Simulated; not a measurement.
C₆H: geometry relaxation (part 1 of 3)

System: C₆H (slab, 7 atoms in the cell).
Method: DFT PBE+D3(BJ), scalar-relativistic, plane waves, PAW, spin-polarised.

The structure derives from an entry of the Crystallography Open Database. The input holds or restrains some coordinates. It belongs to a series of runs on one base structure; here: H put at a top C site.

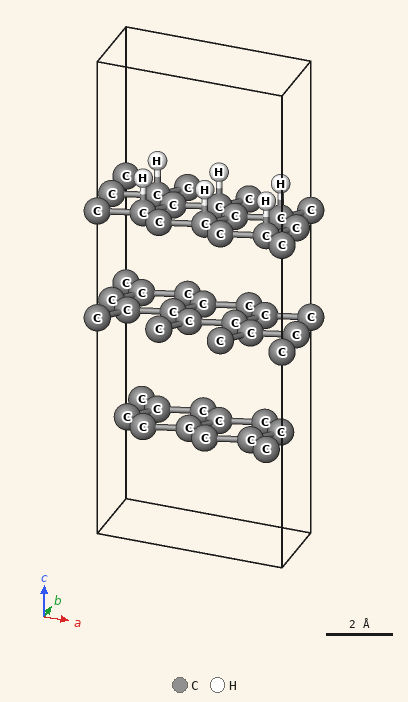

Figure 1. The input geometry (ball-and-stick view of the 3 × 2 repeat of the cell, with the vacuum cut short, seen slightly off an axis). An atom can appear more than once, as a periodic image. Near neighbours in the periodic cell (some may lie outside the picture): C has 3 C at 1.42 Å; C has 3 C at 1.42 Å and 1 H at 1.08 Å; H has 1 C at 1.08 Å.

Input file
```yaml
crystal:
  lattice:
    - [2.4650495083, 0.0, 0.0]
    - [-1.2325247542, 2.1347954958, 0.0]
    - [0.0, 0.0, 25.6987123419]
  atoms:
    - { symbol: C, position: [0.6666666667, 0.3333333333, 0.3307558716] }
    - { symbol: C, position: [0.3333333333, 0.6666666667, 0.3308185209] }
    - { symbol: C, position: [0.3333333333, 0.6666666667, 0.4610562199] }
    - { symbol: C, position: [0.0, 0.0, 0.4611188691] }
    - { symbol: C, position: [0.0, 0.0, 0.5913565682] }
    - { symbol: C, position: [0.6666666667, 0.3333333333, 0.5914192174] }
    - { symbol: H, position: [0.6666666667, 0.3333333333, 0.6334446693], spin: 1.0 }
basis:
  ecutwfc: 420
kpoints:
  mp_grid: { grid: [12, 12, 1] }
hamiltonian:
  xc: pbe
  dispersion: d3bj
scf:
  occupations: { method: gaussian, width: 0.05 }
output:
  forces: true
  eigenvalues: true
  populations: true
  write_density: true
  write_potential: true
  elf: true
  volumetric_format: npy
magnetization:
  spin_polarized: true
relax:
  adjacent_minimum: "off"
  f_tol: 0.03
  max_steps: 70
  constraints: [{ sites: [0, 1] }]
efield:
  axis: 3
  dipole_correction: true
  ramp_width: 0.04
```

Launch command:
```bash
dft run input.yaml --threads 1 --pin off --max-ram 2560MiB --backend cpu --events-out ev --progress --plain --runs-dir out
```

What the program printed
```
Engine: dft, aarch64-unknown-linux-gnu
Pseudopotentials: kind: paw
Pseudopotential: C, paw, valence charge 4, recommended cutoff 420 eV (normal), C.paw
Pseudopotential: H, paw, valence charge 1, recommended cutoff 420 eV (normal), H.paw
Functional definition: PBE
  parameter kappa = 0.804
  parameter beta = 0.06672455060314922
  exchange = pbe_x(kappa = kappa, mu = beta*pi^2/3)
  correlation = pbe_c(beta = beta)
Crystal: 7 atoms, lattice volume = 135.236 Å³
Basis set: ecut = 420 eV, 2551 PW (Γ), exchange–correlation on 36×36×360 points (8 copies of the dense FFT grid, shifted against one another)
Bands: 20, of which v1, the nominal top of the filled ones, is band 13 counted from 1 (12 counted from 0)
Symmetry: 6 space group operations
k-points: 19 of 144 (time reversal used)
Non-local potential: C, projectors of the file, l = 0: 2, l = 1: 2, l = 2: 1
Non-local potential: H, projectors of the file, l = 0: 2, l = 1: 1
PAW form: soft (Blöchl's): semilocal exchange-correlation on the pseudo side does not see the compensation charge
PAW one-centre angular grid: C, 110 points (default); XC on 64 Gauss nodes
PAW one-centre angular grid: H, 110 points (default); XC on 64 Gauss nodes
Starting moments: Σ|m| = 1 μB on 1 of 7 sites
Initial wavefunctions: pseudopotential atomic-orbital guess
Functional: x = pbe(κ = 0.804, μ = 0.2195149727645171), c = pbe(β = 0.06672455060314922)
SCF iter   1: F=—  HF=-1523.118792 eV  |F-HF|=—  |Δ(HF+E_count)|=         —  Δρ=4.58e-2 (↑4.45e-2 ↓4.58e-2)  dr2=1.04e1  dr2_m=2.90e-1  M=0.125 μB ∫|m|=0.219 μB  β_m=0.30  ethr=3.10e-3  p=0.000 e·Å  D=3.42e-7 V/Å  ΔV_dip=-0.00 eV  dr2_dipole=2.38e-1  V_vac-E_F(+/−)=7.32/7.32 eV  ⟨swp⟩=8.5  Hψ=5020  notcnv=0  defer=1
efield: sawtooth ramp at fractional position 0.9621 (placed from the atoms, in the widest stretch of the axis that holds none; the zero of the levels goes with the place), width 0.0400; the density the first Hamiltonian is built on has a dipole p = 0.000 e·Å; the dipole correction subtracts the counter field D = 3.42e-7 V/Å, which shifts the + side's vacuum level by -0.00 eV against the − side's; the planar-averaged density in the ramp window peaks in size at 1.5e-6 e/Å³
preconditioner: auto → none  [insulator: Δε(μ)=0.354 eV  Ē_g=17.041 eV  σ=0.050 eV  W_gap=0.50  n_scr=16 (ndim 8)  ℏωp=16.0 eV  f_vac=0.564  D(μ)=0.94/eV (n_scr^D=8)  ε∞_Penn≈1.9]
SCF iter   2: F=—  HF=-1520.771250 eV  |F-HF|=—  |Δ(HF+E_count)|=    2.35e0  Δρ=3.12e-2 (↑2.62e-2 ↓3.12e-2)  dr2=1.09e1  dr2_m=1.33e-1  M=0.313 μB ∫|m|=0.371 μB  β_m=0.30  ethr=3.10e-3  p=0.179 e·Å  D=2.39e-1 V/Å  ΔV_dip=-6.15 eV  dr2_dipole=4.11e0  V_vac-E_F(+/−)=2.24/8.39 eV  ⟨swp⟩=4.8  Hψ=2150  notcnv=0  defer=90  κ⁻¹=1.0e0(r=1)
preconditioner: auto → LDOS  [metal: Δε(μ)=0.023 eV  Ē_g=15.461 eV  σ=0.050 eV  W_gap=0.25  n_scr=16 (ndim 8)  ℏωp=16.0 eV  f_vac=0.572  D(μ)=0.89/eV (n_scr^D=8)]
spin=Collinear: LDOS preconditioning applied to the charge; magnetization (m = ρ↑ − ρ↓) channel mixes plain (no charge-response kernel on spin).
SCF iter   3: F=—  HF=-1521.210436 eV  |F-HF|=—  |Δ(HF+E_count)|=   4.39e-1  Δρ=2.60e-2 (↑2.60e-2 ↓2.58e-2)  dr2=2.18e1  dr2_m=1.04e-1  M=0.130 μB ∫|m|=0.177 μB  β_m=0.30  ethr=3.10e-3  p=-0.084 e·Å  D=-1.12e-1 V/Å  ΔV_dip=2.87 eV  dr2_dipole=9.42e0  V_vac-E_F(+/−)=6.25/3.38 eV  ⟨swp⟩=4.0  Hψ=1769  notcnv=0  defer=98  κ⁻¹=3.1e-2(r=2)
SCF iter   4: F=—  HF=-1519.956269 eV  |F-HF|=—  |Δ(HF+E_count)|=    1.25e0  Δρ=1.54e-2 (↑1.04e-2 ↓1.54e-2)  dr2=1.75e0  dr2_m=5.00e-2  M=0.164 μB ∫|m|=0.206 μB  β_m=0.30  ethr=3.10e-3  p=0.112 e·Å  D=1.50e-1 V/Å  ΔV_dip=-3.84 eV  dr2_dipole=6.06e-1  V_vac-E_F(+/−)=2.12/5.96 eV  ⟨swp⟩=4.2  Hψ=2005  notcnv=0  defer=93  κ⁻¹=8.6e-4(r=3)
SCF iter   5: F=—  HF=-1519.821091 eV  |F-HF|=—  |Δ(HF+E_count)|=   1.35e-1  Δρ=8.35e-3 (↑5.89e-3 ↓8.35e-3)  dr2=3.46e-1  dr2_m=3.51e-2  M=0.080 μB ∫|m|=0.126 μB  β_m=0.30  ethr=3.10e-3  p=-0.006 e·Å  D=-7.38e-3 V/Å  ΔV_dip=0.19 eV  dr2_dipole=1.02e-4  V_vac-E_F(+/−)=4.66/4.47 eV  ⟨swp⟩=3.4  Hψ=1669  notcnv=0  defer=98  κ⁻¹=1.8e-4(r=4)
SCF iter   6: F=—  HF=-1519.805340 eV  |F-HF|=—  |Δ(HF+E_count)|=   1.58e-2  Δρ=6.75e-3 (↑4.21e-3 ↓6.75e-3)  dr2=2.09e-1  dr2_m=1.96e-2  M=0.082 μB ∫|m|=0.116 μB  β_m=0.30  ethr=1.38e-3  p=0.018 e·Å  D=2.45e-2 V/Å  ΔV_dip=-0.63 eV  dr2_dipole=3.79e-3  V_vac-E_F(+/−)=3.92/4.55 eV  ⟨swp⟩=2.7  Hψ=1261  notcnv=0  defer=87  κ⁻¹=6.3e-5(r=5)
SCF iter   7: F=—  HF=-1519.805661 eV  |F-HF|=—  |Δ(HF+E_count)|=   3.21e-4  Δρ=4.61e-3 (↑2.98e-3 ↓4.61e-3)  dr2=1.57e-1  dr2_m=1.04e-2  M=0.098 μB ∫|m|=0.121 μB  β_m=0.30  ethr=8.36e-4  p=0.048 e·Å  D=6.38e-2 V/Å  ΔV_dip=-1.64 eV  dr2_dipole=4.11e-2  V_vac-E_F(+/−)=3.14/4.78 eV  ⟨swp⟩=3.1  Hψ=1031  notcnv=0  defer=91  κ⁻¹=1.4e-5(r=6)
SCF iter   8: F=—  HF=-1519.810499 eV  |F-HF|=—  |Δ(HF+E_count)|=   4.84e-3  Δρ=2.71e-3 (↑2.71e-3 ↓2.55e-3)  dr2=7.78e-2  dr2_m=6.31e-3  M=0.095 μB ∫|m|=0.112 μB  β_m=0.65  ethr=6.26e-4  p=0.055 e·Å  D=7.37e-2 V/Å  ΔV_dip=-1.89 eV  dr2_dipole=2.52e-2  V_vac-E_F(+/−)=2.82/4.71 eV  ⟨swp⟩=2.4  Hψ=884  notcnv=0  defer=95
Mixer restart at iter 8: flushing history
spin-set hold released at iteration 8 (site moments contracting): the magnetisation degrees of freedom join the quasi-Newton model from the next iteration; the mixer history was flushed
SCF iter   9: F=—  HF=-1519.825405 eV  |F-HF|=—  |Δ(HF+E_count)|=   1.49e-2  Δρ=1.79e-3 (↑1.79e-3 ↓1.44e-3)  dr2=1.25e-1  dr2_m=1.75e-3  M=0.081 μB ∫|m|=0.092 μB  β_m=0.23  ethr=3.11e-4  p=0.015 e·Å  D=2.02e-2 V/Å  ΔV_dip=-0.52 eV  dr2_dipole=7.05e-2  V_vac-E_F(+/−)=2.93/3.45 eV  ⟨swp⟩=3.6  Hψ=1551  notcnv=0  defer=88
density mixer auto → msr1: a metal under ldos (density of states about μ 0.42 of a free-electron gas's, 16 screened modes)
SCF iter  10: F=—  HF=-1519.806589 eV  |F-HF|=—  |Δ(HF+E_count)|=   1.88e-2  Δρ=1.79e-3 (↑1.79e-3 ↓1.44e-3)  dr2=1.01e-2  dr2_m=2.35e-3  M=0.098 μB ∫|m|=0.108 μB  β_m=0.44  ethr=3.11e-4  p=0.038 e·Å  D=5.10e-2 V/Å  ΔV_dip=-1.31 eV  dr2_dipole=3.91e-3  V_vac-E_F(+/−)=2.90/4.21 eV  ⟨swp⟩=2.9  Hψ=1166  notcnv=0  defer=87
SCF iter  11: F=—  HF=-1519.813620 eV  |F-HF|=—  |Δ(HF+E_count)|=   7.03e-3  Δρ=1.48e-3 (↑1.48e-3 ↓1.42e-3)  dr2=4.61e-2  dr2_m=1.15e-3  M=0.083 μB ∫|m|=0.092 μB  β_m=0.32  ethr=4.04e-5  p=0.045 e·Å  D=6.05e-2 V/Å  ΔV_dip=-1.56 eV  dr2_dipole=1.79e-2  V_vac-E_F(+/−)=2.82/4.38 eV  ⟨swp⟩=2.8  Hψ=1312  notcnv=0  defer=86  recentre
SCF iter  12: F=—  HF=-1519.812011 eV  |F-HF|=—  |Δ(HF+E_count)|=   1.61e-3  Δρ=1.02e-3 (↑1.02e-3 ↓8.12e-4)  dr2=4.80e-3  dr2_m=8.67e-4  M=0.061 μB ∫|m|=0.071 μB  β_m=0.39  ethr=4.04e-5  p=0.039 e·Å  D=5.17e-2 V/Å  ΔV_dip=-1.33 eV  dr2_dipole=1.94e-3  V_vac-E_F(+/−)=2.87/4.20 eV  ⟨swp⟩=2.3  Hψ=1103  notcnv=0  defer=86
SCF iter  13: F=—  HF=-1519.813836 eV  |F-HF|=—  |Δ(HF+E_count)|=   1.83e-3  Δρ=4.55e-4 (↑4.55e-4 ↓3.21e-4)  dr2=6.42e-4  dr2_m=1.31e-4  M=0.061 μB ∫|m|=0.066 μB  β_m=0.57  ethr=1.92e-5  p=0.041 e·Å  D=5.42e-2 V/Å  ΔV_dip=-1.39 eV  dr2_dipole=1.14e-5  V_vac-E_F(+/−)=2.86/4.25 eV  ⟨swp⟩=2.6  Hψ=1252  notcnv=0  defer=86
SCF iter  14: F=—  HF=-1519.814513 eV  |F-HF|=—  |Δ(HF+E_count)|=   6.77e-4  Δρ=5.64e-4 (↑5.64e-4 ↓4.73e-4)  dr2=1.79e-2  dr2_m=2.19e-5  M=0.075 μB ∫|m|=0.079 μB  β_m=0.73  ethr=2.57e-6  p=0.043 e·Å  D=5.79e-2 V/Å  ΔV_dip=-1.49 eV  dr2_dipole=8.34e-3  V_vac-E_F(+/−)=2.82/4.31 eV  ⟨swp⟩=2.7  Hψ=1141  notcnv=0  defer=86  recentre
SCF iter  15: F=—  HF=-1519.814035 eV  |F-HF|=—  |Δ(HF+E_count)|=   4.78e-4  Δρ=4.36e-4 (↑4.36e-4 ↓1.75e-4)  dr2=2.84e-3  dr2_m=8.24e-5  M=0.057 μB ∫|m|=0.061 μB  β_m=0.79  ethr=2.57e-6  p=0.040 e·Å  D=5.29e-2 V/Å  ΔV_dip=-1.36 eV  dr2_dipole=9.07e-4  V_vac-E_F(+/−)=2.86/4.22 eV  ⟨swp⟩=1.9  Hψ=902  notcnv=0  defer=86
SCF iter  16: F=—  HF=-1519.813909 eV  |F-HF|=—  |Δ(HF+E_count)|=   1.26e-4  Δρ=1.51e-4 (↑1.51e-4 ↓6.82e-5)  dr2=1.70e-4  dr2_m=1.07e-5  M=0.061 μB ∫|m|=0.064 μB  β_m=0.89  ethr=2.57e-6  p=0.040 e·Å  D=5.38e-2 V/Å  ΔV_dip=-1.38 eV  dr2_dipole=1.36e-5  V_vac-E_F(+/−)=2.87/4.25 eV  ⟨swp⟩=1.8  Hψ=1004  notcnv=0  defer=83
SCF iter  17: F=—  HF=-1519.813938 eV  |F-HF|=—  |Δ(HF+E_count)|=   2.86e-5  Δρ=1.06e-4 (↑1.06e-4 ↓1.00e-4)  dr2=1.02e-3  dr2_m=7.36e-7  M=0.065 μB ∫|m|=0.068 μB  β_m=0.78  ethr=6.82e-7  p=0.041 e·Å  D=5.42e-2 V/Å  ΔV_dip=-1.39 eV  dr2_dipole=5.27e-4  V_vac-E_F(+/−)=2.87/4.27 eV  ⟨swp⟩=1.6  Hψ=831  notcnv=0  defer=83  recentre
SCF iter  18: F=—  HF=-1519.813908 eV  |F-HF|=—  |Δ(HF+E_count)|=   2.95e-5  Δρ=4.81e-5 (↑3.65e-5 ↓4.81e-5)  dr2=1.67e-4  dr2_m=3.57e-7  M=0.063 μB ∫|m|=0.066 μB  β_m=0.89  ethr=6.82e-7  p=0.040 e·Å  D=5.35e-2 V/Å  ΔV_dip=-1.38 eV  dr2_dipole=9.72e-5  V_vac-E_F(+/−)=2.88/4.26 eV  ⟨swp⟩=1.0  Hψ=671  notcnv=0  defer=83
SCF iter  19: F=—  HF=-1519.813907 eV  |F-HF|=—  |Δ(HF+E_count)|=   1.58e-6  Δρ=3.55e-5 (↑3.55e-5 ↓3.42e-5)  dr2=1.29e-4  dr2_m=7.67e-8  M=0.063 μB ∫|m|=0.066 μB  β_m=0.69  ethr=6.67e-7  p=0.040 e·Å  D=5.31e-2 V/Å  ΔV_dip=-1.37 eV  dr2_dipole=6.97e-5  V_vac-E_F(+/−)=2.89/4.26 eV  ⟨swp⟩=1.0  Hψ=672  notcnv=0  defer=83
SCF iter  20: F=—  HF=-1519.813902 eV  |F-HF|=—  |Δ(HF+E_count)|=   4.93e-6  Δρ=1.46e-5 (↑1.46e-5 ↓1.16e-5)  dr2=1.46e-5  dr2_m=1.47e-8  M=0.062 μB ∫|m|=0.065 μB  β_m=0.71  ethr=9.00e-8  p=0.039 e·Å  D=5.26e-2 V/Å  ΔV_dip=-1.35 eV  dr2_dipole=7.01e-6  V_vac-E_F(+/−)=2.91/4.26 eV  ⟨swp⟩=22.3  Hψ=7986  notcnv=0
SCF iter  21: F=-1519.813901 eV  HF=-1519.813901 eV  |F-HF|=1.72e-8  |Δ(HF+E_count)|=   4.60e-7  Δρ=2.89e-6 (↑2.89e-6 ↓1.47e-6)  dr2=2.46e-8  dr2_m=2.20e-9  M=0.062 μB ∫|m|=0.064 μB  ethr=5.86e-8  p=0.039 e·Å  D=5.24e-2 V/Å  ΔV_dip=-1.35 eV  dr2_dipole=5.52e-9  V_vac-E_F(+/−)=2.91/4.25 eV  ⟨swp⟩=12.7  Hψ=5407  notcnv=0
SCF 1 converged in 21 iterations: F = -1519.813901 eV  dr2 = 2.46e-8
  greatest PAW one-centre occupation: 0.681 electrons in one spin orbital (limit 2), on the C atom at site 5 (counted from 0), in its partial waves of l = 0
relax step   1: F+E_penalty+E_count = -1519.81390118 eV  Δ(F+E_penalty+E_count) = +0.000e0 eV  max|allowed force component| = 3.007e0 eV/Å  Δτ_max = 0.0000 Å  (21 SCF iters, dr2 threshold 2.25e-5 eV, accepted)
Initial density: handed on by an earlier stage of this run
Starting moments: Σ|m| = 1 μB on 1 of 7 sites; this step starts from the density that it was given
Initial wavefunctions: those handed on with the density
iter 1 solved again at ethr=1.54e-3 eV; its pass at ethr=3.10e-3 eV (dr2=3.84e-1 eV) is discarded
```

Cost: the PBE+D3(BJ) relaxation behind this (7 atoms in its input) took 4.5 min on one thread of Arm Neoverse N1, with a peak memory of 0.41 GiB. The host was shared with other jobs. The program was a development build.
